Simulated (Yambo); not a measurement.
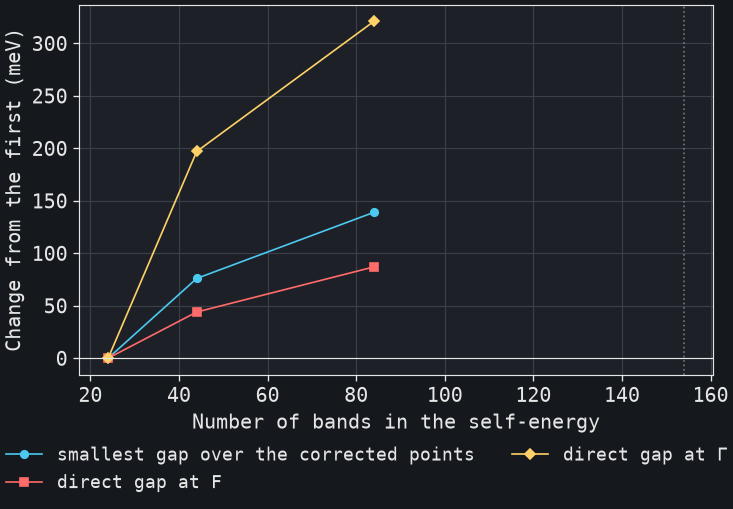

G0W0 gaps of BN, space group R3m (No. 160), 2 atoms in the primitive cell (a = 2.502 Å, c = 10.119 Å (hexagonal axes)) as the number of bands in the self-energy is raised, all else fixed. In reduced coordinates of the cell that was run, F is (0.5, 0.5, 0). Method: LDA, PseudoDojo 0.4.1 SR LDA standard, no spin polarisation, no spin-orbit coupling, 6×6×6 k mesh, 1143 eV cutoff, fixed occupations (Yambo).

```csv
number of bands in the self-energy,smallest gap over the corrected points (eV),direct gap at F (eV),direct gap at Γ (eV)
24,5.694,7.103,7.737
44,5.770,7.147,7.934
84,5.833,7.190,8.058
```

Q: Estimate the values at 154 (dotted line), and the limit.

A: Lines in 1/N (N being the number of bands in the self-energy) through the last three points give 5.853 eV for the smallest gap over the corrected points, 7.201 eV for the direct gap at F and 8.113 eV for the direct gap at Γ. The run gives 5.860, 7.207 and 8.106 eV. The same form through the last three runs, this one included, points to 5.90, 7.23 and 8.18 eV in the limit of this setting.

The k mesh is coarse (spacing up to 0.49 Å⁻¹), so the values aren't converged. The usual form of BN is layered hexagonal. The settings that aren't varied aren't converged either.

Time and hardware: 4 timed runs behind this (inputs of 2 atoms) took 56 s to 5.8 min of wall time each, on one thread of AMD EPYC 7R43 (Zen 3). The hosts were shared, so the times are rough. The ground-state runs before Yambo's aren't counted.
